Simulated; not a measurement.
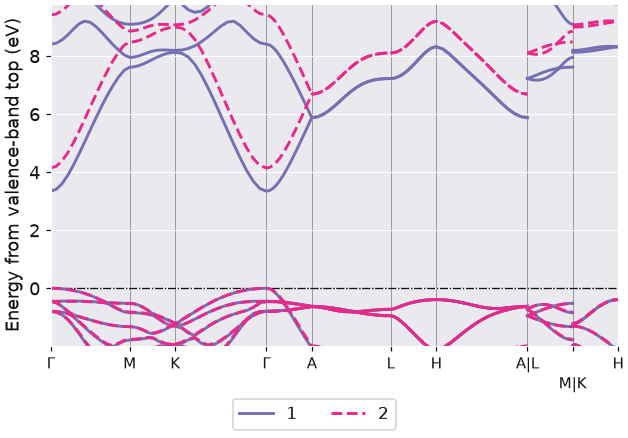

Band structures of wurtzite MgO, space group P6_3mc, 4 atoms in the cell (a = 3.308 Å, c = 4.983 Å (hexagonal axes)), by two methods on the same cell. Each is counted from its own valence-band top.

**Which curve is which? The methods: PBEsol, r2SCAN.**

1 is PBEsol; 2 is r2SCAN. PBEsol gives a gap of 3.34 eV along the path and r2SCAN gives a gap of 4.14 eV along the path.

Settings. PBEsol: built-in PAW, no spin polarisation, no spin-orbit coupling, 9×9×6 k mesh, 420 eV cutoff, Fermi-Dirac smearing of 0.05 eV. r2SCAN: built-in PAW, no spin polarisation, no spin-orbit coupling, 9×9×6 k mesh, 500 eV cutoff, Fermi-Dirac smearing of 0.05 eV.

The PAW data sets were made with another functional. LDA, GGA and most meta-GGA functionals understate gaps. The usual form of MgO is rocksalt.

Wall-clock times with 4 atoms in the input: PBEsol band structure, 7 s; r2SCAN band structure, 14 s. They ran on one thread of Intel Xeon at 2.3 GHz. The times give a sense of scale, and aren't a controlled comparison. The hosts were shared with other jobs. The program was a development build.
